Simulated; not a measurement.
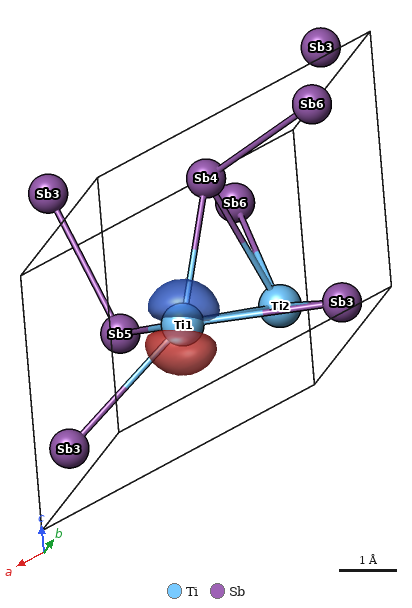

TiSb2: one atom of the 6-atom cell (and its periodic copies) was moved a little. Density after less density before, blue at +0.5 and red at −0.5 e/Å³, seen at an oblique angle; cell a = 5.54 Å, b = 5.54 Å, c = 5.54 Å, α = 106.03°, β = 106.03°, γ = 116.59°. The lobes lie largely inside the PAW sphere, where the density is a smoothed one.

Space group I4/mcm.

Computed with DFT PBE, scalar-relativistic, plane waves, PAW.

Q: Which atom moved, and which way?

A: Ti1 moved towards the blue lobe, upwards in the picture. In the run the shift was 0.10 Å along [0 1 2] in the axes of the cell drawn.

Q: What restoring force does the calculation give for this move?

A: The force on it changes by 0.93 eV/Å along the move, against it: a stiffness of about 9.3 eV/Å² for this sublattice shift.

Run times: 81 s (moved atom) and 31 s (base cell), on 2 threads of Arm Neoverse V2, on a shared host.
